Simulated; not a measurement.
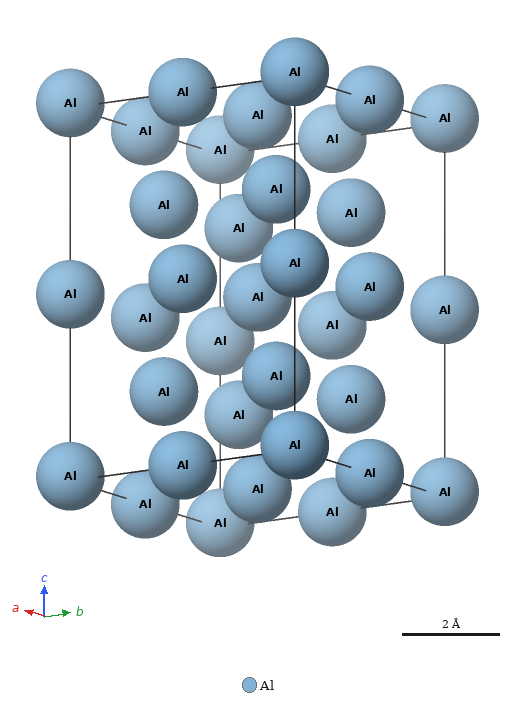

The input geometry (spheres-only view of the cell 2 times as large as that of the calculation, set on its symmetry axes, seen at an oblique angle). An atom can appear more than once, as a periodic image.

## Single-point calculation, with input and output: Al

- system: Al (8 atoms in the cell)
- method: DFT PBEsol+D3(BJ), scalar-relativistic, plane waves, PAW, no spin polarisation

The structure derives from an entry of the Crystallography Open Database. It belongs to a series of runs on one base structure; here: atom 1 (Al) moved +0.100 A along Cartesian [0 1 0]. Figures and captions count atoms from 1; the log counts them from 0 in places.

Log:
```
Engine: dft, x86_64-unknown-linux-gnu
Pseudopotentials: kind: paw
Pseudopotential: Al, paw, valence charge 3, recommended cutoff 420 eV (normal), Al.paw
Functional definition: PBEsol
  exchange = pbesol_x
  correlation = pbesol_c
Crystal: 8 atoms, lattice volume = 124.439 Å³
Basis set: ecut = 420 eV, 2421 PW (Γ), exchange–correlation on 80×80×80 points (8 copies of the dense FFT grid, shifted against one another)
Bands: 20, of which v1, the nominal top of the filled ones, is band 12 counted from 1 (11 counted from 0)
Symmetry: 8 space group operations
Space group: I4mm (ITA 107), of the structure as read, at distance tolerance 5.0e-5 Å
k-points: 244 of 2744 (time reversal used)
Non-local potential: Al, projectors of the file, l = 0: 2, l = 1: 2, l = 2: 1
PAW form: soft (Blöchl's): semilocal exchange-correlation on the pseudo side does not see the compensation charge
PAW frozen core: Al, regenerated for the run's functional, and the local potential with it (the file was generated under x = pbe(κ = 0.804, μ = 0.2195149727645171), c = pbe(β = 0.06672455060314922))
PAW one-centre angular grid: Al, 110 points (default); XC on 64 Gauss nodes
Initial density: superposition of atomic densities (neutral atoms: chi_scale 0, normalization atom), corrected by the library's trained network
Initial wavefunctions: pseudopotential atomic-orbital guess
Functional: x = pbesol(κ = 0.804, μ = 0.12345679012345678), c = pbesol(β = 0.046)
SCF iter   1: F=—  HF=-4199.016575 eV  |F-HF|=—  |Δ(HF+E_count)|=         —  Δρ=8.25e-4  dr2=4.55e-4  ethr=1.77e-3  ⟨swp⟩=6.5  Hψ=27734  notcnv=0  defer=1
preconditioner: auto → Kerker (q_TF=auto, 2.074 Å⁻¹)  [metal: Δε(μ)=0.003 eV  Ē_g=7.047 eV  σ=0.150 eV  W_gap=0.01  n_scr=14 (ndim 8)  ℏωp=16.3 eV  f_vac=0.000  D(μ)=3.35/eV (n_scr^D=14)]
SCF iter   2: F=—  HF=-4199.016772 eV  |F-HF|=—  |Δ(HF+E_count)|=   1.97e-4  Δρ=4.81e-4  dr2=1.66e-4  ethr=1.89e-6  ⟨swp⟩=1.9  Hψ=8365  notcnv=0  defer=4
SCF iter   3: F=—  HF=-4199.016785 eV  |F-HF|=—  |Δ(HF+E_count)|=   1.32e-5  Δρ=4.15e-5  dr2=1.92e-6  ethr=6.93e-7  ⟨swp⟩=1.0  Hψ=4383  notcnv=0  defer=4
SCF iter   4: F=—  HF=-4199.016864 eV  |F-HF|=—  |Δ(HF+E_count)|=   7.92e-5  Δρ=1.91e-5  dr2=3.09e-7  ethr=8.01e-9  ⟨swp⟩=1.6  Hψ=5521  notcnv=0  defer=4
iter 5 did not close the SCF: its close was put off for the readings that it lacked (scf_convergence_deferred on its scf_iter line)
SCF iter   5: F=-4199.016864 eV  HF=-4199.016864 eV  |F-HF|=7.05e-10  |Δ(HF+E_count)|=   9.13e-8  Δρ=1.81e-6  dr2=3.36e-9  ethr=1.29e-9  ⟨swp⟩=2.2  Hψ=7417  notcnv=0  defer=4
SCF iter   6: F=-4199.016864 eV  HF=-4199.016864 eV  |F-HF|=1.05e-10  |Δ(HF+E_count)|=  5.05e-10  Δρ=3.57e-7  dr2=1.89e-10  ethr=1.40e-11  ⟨swp⟩=7.5  Hψ=24323  notcnv=0
SCF 1 converged in 6 iterations: F = -4199.016864 eV  dr2 = 1.89e-10
  greatest PAW one-centre occupation: 0.450 electrons in one spin orbital (limit 2), on the Al atom at site 0 (counted from 0), in its partial waves of l = 0
```

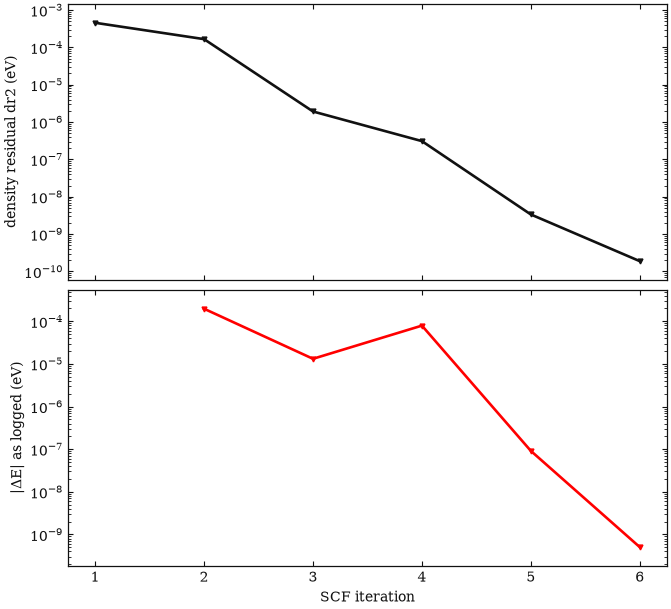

Convergence of the self-consistent field: density residual dr2 and size of the energy change against the SCF iteration. The residual falls at every step.

```
SCF converged after 6 iterations
Free energy (F): -4199.016864 eV
Harris-Foulkes:  -4199.016864 eV  (|F-HF|=1.05e-10)
Internal energy: -4198.979185 eV  (E = F + TS)
E sigma→0 (E₀):  -4198.998025 eV
Entropy (-TS):   -0.037679 eV (-4.710 meV/atom)
Fermi energy:    8.512068 eV
--- Per-component energies (eV) ---
  E_band       = 94.169245
  E_kinetic    = 190.093491
  E_local      = 85.091951  (includes V_loc(G=0)·N_el)
  E_nonlocal   = 83.929239
  E_hartree    = 1.017513
  E_xc         = -318.393097
  E_vxc        = -237.316915  (∫ρ·V_xc dr)
  E_paw        = -3638.528397  (= ΣΔE_a)
  E_vpaw       = -29.663506  (= ΣTr[D̂ρ^β])
  E_aug_tail   = -0.000019  (compensation charges beyond the density's cutoff)
  E_ewald      = -599.645736
  E_disp       = -2.697242  (pairwise vdW)
  E_core_change = 0.153112  (= ΣΔE_core)
  E_smearing   = -0.037679  (= −TS)
  E_closure    = -0.000000  (closes the sum)
  Σ components = -4199.016864   (vs F -4199.016864, Δ=0.00e0)
--- Forces (eV/Å), atoms counted from 1 ---
  atom   1  Al    -0.00000000    -0.55914749     0.00000000
  atom   2  Al    -0.16736593     0.14980734     0.00000000
  atom   3  Al     0.00000000    -0.02907737    -0.00000000
  atom   4  Al    -0.00000000     0.14980734     0.16736593
  atom   5  Al    -0.00000000     0.14980734    -0.16736593
  atom   6  Al     0.00000000    -0.02907737     0.00000000
  atom   7  Al     0.16736593     0.14980734     0.00000000
  atom   8  Al    -0.00000000     0.01807288     0.00000000
  max |Σ_I F_I| component: 6.07e-9 eV/Å
--- Stress (GPa, compression-positive) ---
        0.102879      -0.000000       0.000000
       -0.000000       0.129589       0.000000
        0.000000       0.000000       0.102879
  P = ⅓ Tr σ = 0.1118 GPa (1.118 kbar)
--- Band table (eV; the first three rows and the last of 244) ---
  k-point 0: bands = ["-3.0270", "3.6487", "3.6765", "3.6765", "3.6826", "4.0554", "4.0558", "4.0558", "4.0811", "5.4572", "5.4572", "5.4601", "6.8797", "6.8820", "6.8885", "13.7430", "13.7430", "13.7519", "14.3701", "14.3727"]
  k-point 1: bands = ["-2.9910", "2.9124", "3.5060", "3.5274", "3.5539", "4.2464", "4.2715", "4.2946", "4.8815", "5.2316", "5.2471", "5.2672", "7.1403", "7.1579", "7.1794", "13.0790", "13.1143", "13.1558", "14.3965", "14.4083"]
  k-point 2: bands = ["-2.8830", "2.0583", "3.3081", "3.3328", "3.3598", "4.6352", "4.6545", "4.6875", "4.8236", "4.8552", "4.8746", "5.9268", "7.7337", "7.7579", "7.7863", "12.1610", "12.1943", "12.2314", "14.4869", "14.4988"]
  k-point 243: bands = ["-0.7603", "-0.6286", "1.5993", "1.5993", "1.6006", "1.6035", "7.5110", "7.5110", "7.6704", "7.6704", "8.5502", "8.5587", "9.7384", "9.7439", "9.7439", "9.7447", "9.9460", "9.9580", "11.4286", "11.4307"]
```

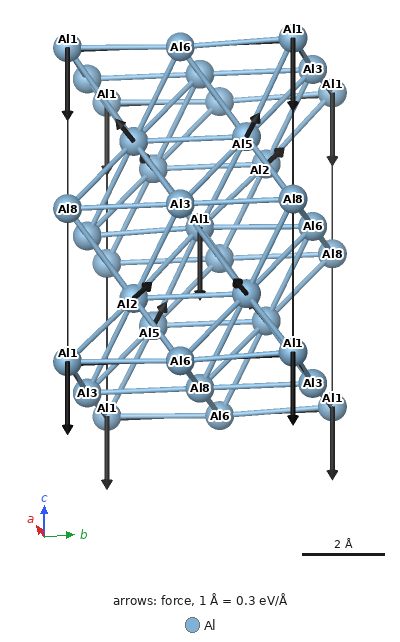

Forces on the atoms as black arrows (ball-and-stick view of the cell 2 times as large as that of the calculation, set on its symmetry axes, seen at an oblique angle; atoms are numbered from 1 in the order of the input); the smallest are left out. The largest act on Al1 (0.56 eV/Å); Al2, Al4, Al5, Al7 (0.22 eV/Å). The geometry is not a stationary point of this energy.

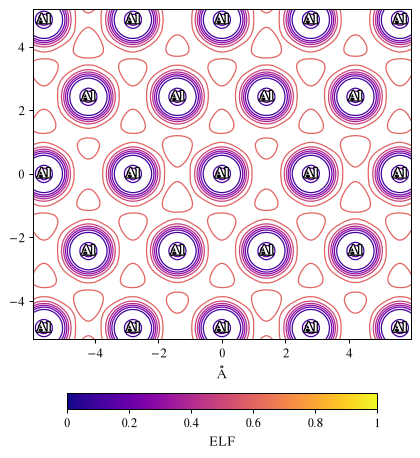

Electron localisation function on the (101̄) plane of the conventional cell. Al–Al (2.80 Å): the ELF peaks at about 0.60 between the atoms. In a PAW calculation such maps are meaningful between the atoms, not at the nuclei.

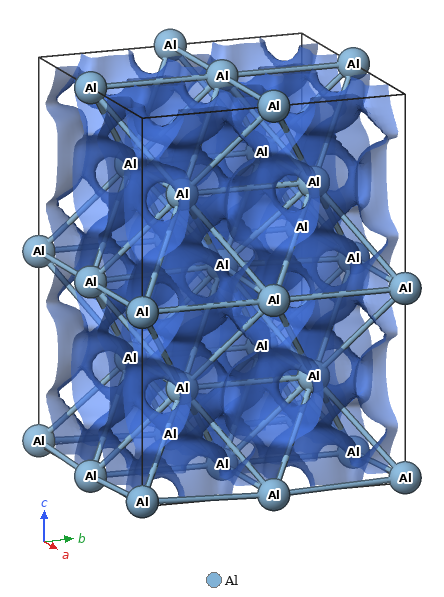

Isosurface of the ELF at 0.55 (blue), seen slightly off an axis. Core shells and regions of very low density are left out. Sticks mark near contacts. The outline is the cell set on symmetry axes. Values along some short contacts: Al–Al (2.73 Å): the ELF peaks at about 0.65 between the atoms. Al–Al (2.80 Å): the ELF peaks at about 0.60 between the atoms.

The run was set up as follows.

The input:
```yaml
crystal:
  lattice:
    - [-3.962555228, 3.962555228, 0.0]
    - [-3.962555228, 0.0, 3.962555228]
    - [0.0, 3.962555228, 3.962555228]
  atoms:
    - { symbol: Al, position: [0.0126181207, -0.0126181207, 0.0126181207] }
    - { symbol: Al, position: [0.5, 0.0, 0.0] }
    - { symbol: Al, position: [0.0, 0.5, 0.0] }
    - { symbol: Al, position: [0.0, 0.0, 0.5] }
    - { symbol: Al, position: [0.5, 0.5, 0.0] }
    - { symbol: Al, position: [0.5, 0.0, 0.5] }
    - { symbol: Al, position: [0.0, 0.5, 0.5] }
    - { symbol: Al, position: [0.5, 0.5, 0.5] }
basis:
  ecutwfc: 420
kpoints:
  mp_grid: { grid: [14, 14, 14] }
hamiltonian:
  xc: pbesol
  dispersion: d3bj
scf:
  occupations: { method: gaussian, width: 0.15 }
output:
  forces: true
  stress: true
  eigenvalues: true
  write_density: true
  write_potential: true
  elf: true
  volumetric_format: npy
```

Launch command:
```bash
dft run input.yaml --threads 1 --pin off --max-ram 2560MiB --backend cpu --events-out ev --progress --plain --runs-dir out
```

Key numbers:

```json
{"quantity": "outcome", "value": "converged"}
{"quantity": "space group (tolerance 0.01 Å)", "value": "I4mm (107)"}
{"quantity": "electrons treated", "value": "24"}
{"quantity": "free energy", "value": "−4199.0169 eV"}
{"quantity": "Fermi energy", "value": "8.512 eV"}
{"quantity": "gap on the k-point mesh", "value": "none (metallic)"}
{"quantity": "pressure", "value": "0.11 GPa"}
{"quantity": "largest force (length of the vector)", "value": "0.559 eV/Å"}
{"quantity": "hardware", "value": "1 thread of Intel Xeon (Granite Rapids), 32 GiB of memory available, shared host"}
{"quantity": "wall time", "value": "24 s"}
{"quantity": "peak memory", "value": "0.8 GiB"}
```
